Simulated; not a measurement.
The structure in question:

```
Hg Te
1.0
     3.11733    0.00000    0.00000
     0.00000    8.84091    0.00000
    -1.31764    0.00000    4.07063
Hg Te
2 2
Cartesian
  2.4585 2.1076 2.0353
  0.8998 6.5280 2.0353
  0.0000 0.1026 0.0000
  1.5587 4.5231 0.0000
```

Question: What would you see if this were drawn?

Answer: The material is HgTe. It is base-centred monoclinic, space group C2 (No. 5). Cell content: 2 Hg, 2 Te, that is 2 formula units. Te is linked to four Hg and two Te (2.93 to 3.28 Å to Hg, 3.12 Å to Te). The bonds build a three-dimensional framework.

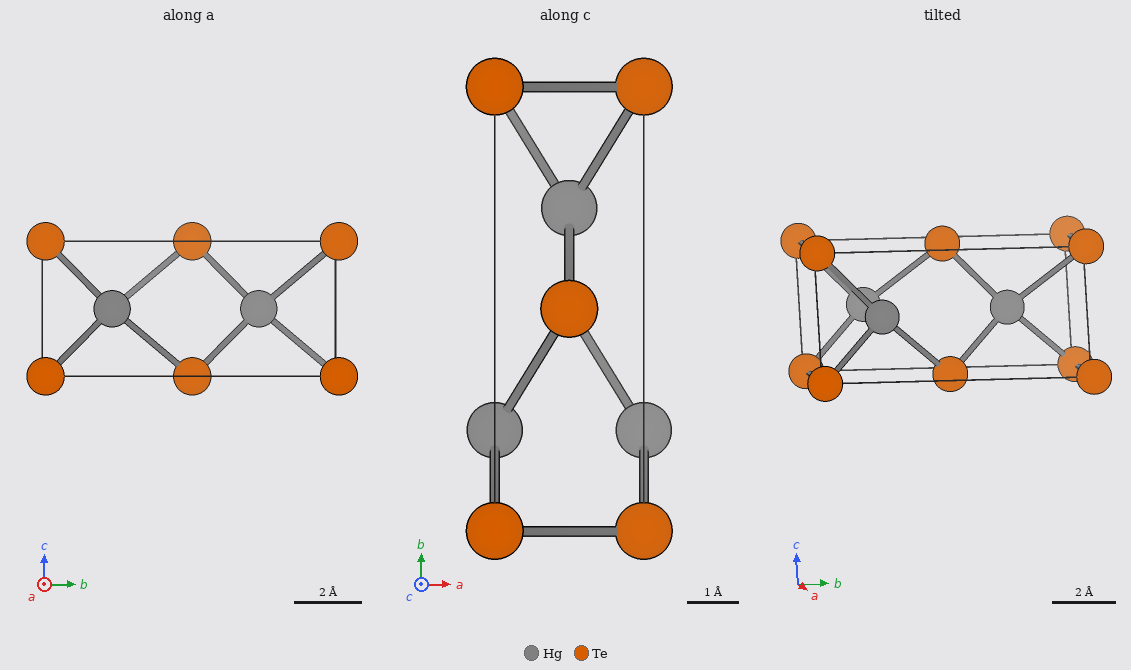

The crystal in a ball-and-stick representation, seen along the a axis, along the c axis and slightly off an axis. Atoms at the boundary of the conventional unit cell (the box) are drawn once for each face, edge or corner they touch. Colours: mercury grey, tellurium orange.

The model was built from a structure listed in the Materials Project. The cell was then strained or its atoms displaced on purpose. It was set up as input for a calculation with the program.

Cost: the PBEsol single point behind this (2 atoms in its input) was stopped at its time limit after 72 s of wall time on one thread (processor not recorded). Launch command: `dft run input.yaml --threads 1 --pin off --max-ram 1331MiB --backend cpu --events-out ev --progress --plain --runs-dir out`. The program was a development build.
